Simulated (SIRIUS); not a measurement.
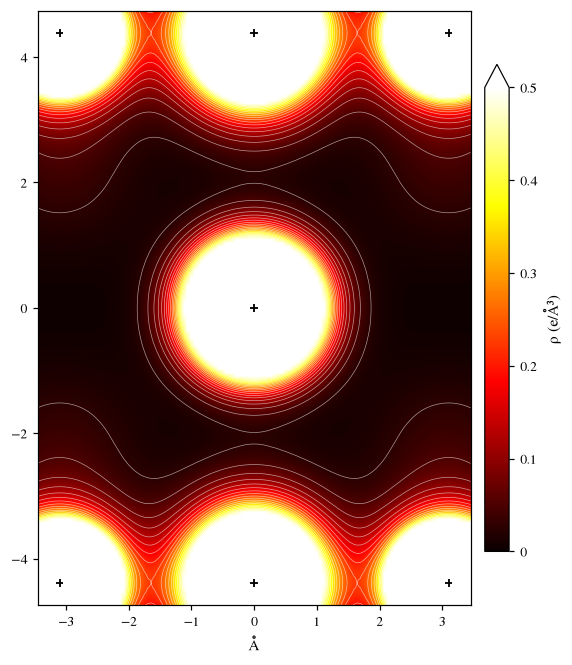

The total electron density on a plane through atoms (crosses mark nuclei in the plane).

Method: Kohn-Sham DFT of a periodic cell, PBEsol, all-electron FP-LAPW in SIRIUS.

Candidates:
A. WS2, a = 3.18 Å, b = 3.18 Å, c = 12.50 Å, α = 90.00°, β = 90.00°, γ = 120.00°. Space group P6₃/mmc.
B. BaFeO3, a = 4.02 Å, b = 4.02 Å, c = 4.02 Å, α = 90.00°, β = 90.00°, γ = 90.00°. Space group Pm-3m; spin-polarised.
C. CsSnI3, a = 6.21 Å, b = 6.21 Å, c = 6.21 Å, α = 90.00°, β = 90.00°, γ = 90.00°. Space group Pm-3m.

> Which candidate gave the map?

Candidate C: CsSnI3 on the (011) plane of the conventional cell, which holds Cs, I and Sn. Sn–I (3.10 Å): ρ is about 0.23 e/Å³ halfway. Cs–I (4.39 Å): ρ at the midpoint is about 0.03 e/Å³.

Time and hardware: 3 timed runs behind this (PBEsol single point; inputs of 5 to 6 atoms) needed 9.7 to 32 min of wall time each, on one thread of Arm Neoverse V1 or Intel Xeon at 2.5 GHz (Skylake/Cascade Lake). The hosts were shared with other jobs.
